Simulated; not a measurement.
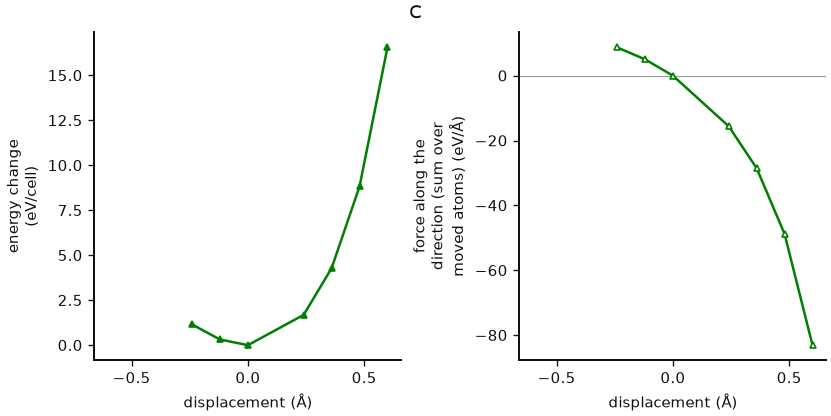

The picture above shows the energy change and force along the direction (sum over moved atoms) against displacement for C, space group R-3m (No. 166).

Starting cell:
```yaml
crystal:
  lattice:
    - [1.25567, 0.72496, 10.33600]
    - [-1.25567, 0.72496, 10.33600]
    - [0.00000, -1.44992, 10.33600]
  atoms:
    - { symbol: C, position: [0.02482, 0.02482, 0.02482] }
    - { symbol: C, position: [0.97518, 0.97518, 0.97518] }
    - { symbol: C, position: [0.10870, 0.10870, 0.10870] }
    - { symbol: C, position: [0.89130, 0.89130, 0.89130] }
    - { symbol: C, position: [0.15837, 0.15837, 0.15837] }
    - { symbol: C, position: [0.84163, 0.84163, 0.84163] }
    - { symbol: C, position: [0.37485, 0.37485, 0.37485] }
    - { symbol: C, position: [0.62515, 0.62515, 0.62515] }
    - { symbol: C, position: [0.42533, 0.42533, 0.42533] }
    - { symbol: C, position: [0.57467, 0.57467, 0.57467] }
```

Calculation: one atom of a crystal moved along a line, all else fixed, by plane-wave density functional theory with PAW datasets, free energies less that of the undisturbed cell; scalar-relativistic. Level: r2SCAN, no spin polarisation.

wave cutoff 500 eV; k mesh 12×12×12; occupations Gaussian; smearing width 0.05 eV; k shift (0, 0, 0) (mesh steps); start relaxed; moved atom 7; direction (0, 0, 1) (Cartesian unit vector).

The points at displacement −0.60 Å, −0.48 Å and −0.36 Å are left out of the plot. What values does the calculation give there?

| displacement (Å) | energy change (eV/cell) | force along the direction (sum over moved atoms) (eV/Å) |
| --- | --- | --- |
| −0.60 | 5.4 | 13.7 |
| −0.48 | 3.8 | 12.8 |
| −0.36 | 2.4 | 11.3 |

Limits of the calculation: atoms far too close at some points of the scan; gap closes along the scan on a mesh chosen for the insulator.

Run times: 10 of the runs behind this (r2SCAN single point; inputs of 10 atoms) took 8.5 to 27 s of wall time each (median 16 s), on 2 threads of Intel Xeon 6975P-C (Granite Rapids). Launch command: `dft run input.yaml --threads 2 --pin off --max-ram 5120MiB --backend cpu --events-out ev --progress --plain --runs-dir out`. The hosts were shared with other jobs. The program was a development build.
